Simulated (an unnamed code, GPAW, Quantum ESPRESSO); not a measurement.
Misses of the computed equilibrium volume against measured values for 7 crystals, in order of the measured value (10.13 to 34.16 Å³/atom). Calculated with the unnamed code, GPAW, Quantum ESPRESSO for static lattices; spin-orbit coupling is off unless named.

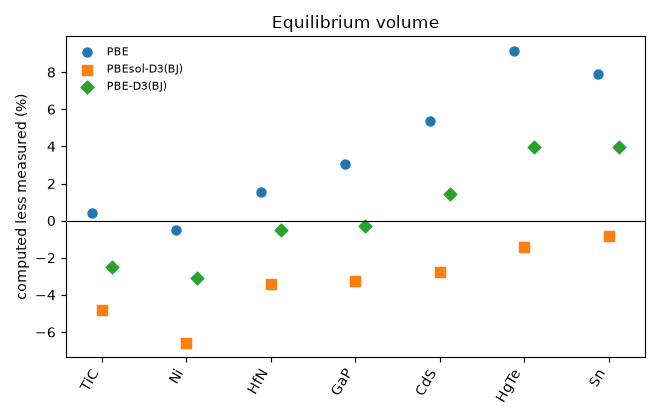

Question: Which level lies closest to the measurements, and where is the worst miss?

Answer: PBE-D3(BJ) lies closest. Mean absolute errors: PBE-D3(BJ) 2.2, PBEsol-D3(BJ) 3.3, PBE 4.0 %; mean signed errors: PBE +3.8, PBEsol-D3(BJ) -3.3, PBE-D3(BJ) +0.4. The worst miss is PBE on HgTe (+9.1). Measured values are compiled from printed reference works.

The unnamed code was a development build. The version of Quantum ESPRESSO was 7.5.
